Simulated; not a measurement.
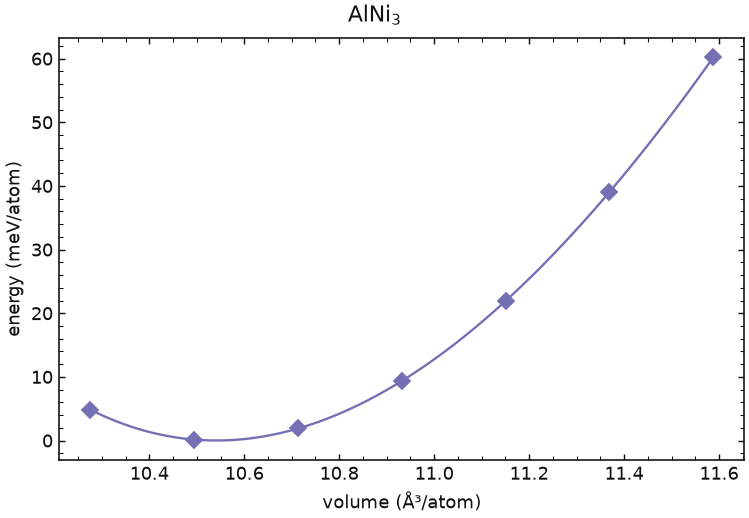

Plotted: energy against volume for AlNi₃, space group Pm-3m (No. 221).

Structure:
```cif
data_structure
_symmetry_space_group_name_H-M 'P 1'
_symmetry_Int_Tables_number 1
_cell_length_a 3.5231
_cell_length_b 3.5231
_cell_length_c 3.5231
_cell_angle_alpha 90.000
_cell_angle_beta 90.000
_cell_angle_gamma 90.000
_cell_volume 43.73
loop_
_atom_site_label
_atom_site_type_symbol
_atom_site_fract_x
_atom_site_fract_y
_atom_site_fract_z
_atom_site_occupancy
Ni1 Ni 0.50000 0.50000 0.00000 1
Ni2 Ni 0.50000 0.00000 0.50000 1
Ni3 Ni 0.00000 0.50000 0.50000 1
Al1 Al 0.00000 0.00000 0.00000 1
```

Computed with an electronic-structure code: plane-wave DFT, collinear spins; energies at scaled volumes of the given cell, shape and fractions fixed, counted from the fit's minimum, third-order Birch-Murnaghan fit. Level: LDA, collinear spin.

| setting | value |
| --- | --- |
| k mesh | 8×8×8 |
| occupations | Fermi–Dirac |
| smearing width | 0.05 eV |
| potentials | built-in PAW |
| wave cutoff | 420 eV |
| density cutoff | 1680 eV |

From this curve and the settings, what does the calculation give for the pressure at the same points?

The pressure falls from 5.96 GPa at volume 10.28 Å³/atom to −16.86 GPa at 11.59 Å³/atom, and changes sign near 10.54 Å³/atom.

| volume (Å³/atom) | pressure (GPa) |
| --- | --- |
| 10.28 | 5.96 |
| 10.49 | 0.98 |
| 10.71 | −3.46 |
| 10.93 | −7.42 |
| 11.15 | −10.94 |
| 11.37 | −14.07 |
| 11.59 | −16.86 |

A run of the LDA equation of state behind this (4 atoms in its input) needed 55 s on one thread of Intel Xeon at 2.3 GHz. The host was shared, so the time is rough. The program was a development build.
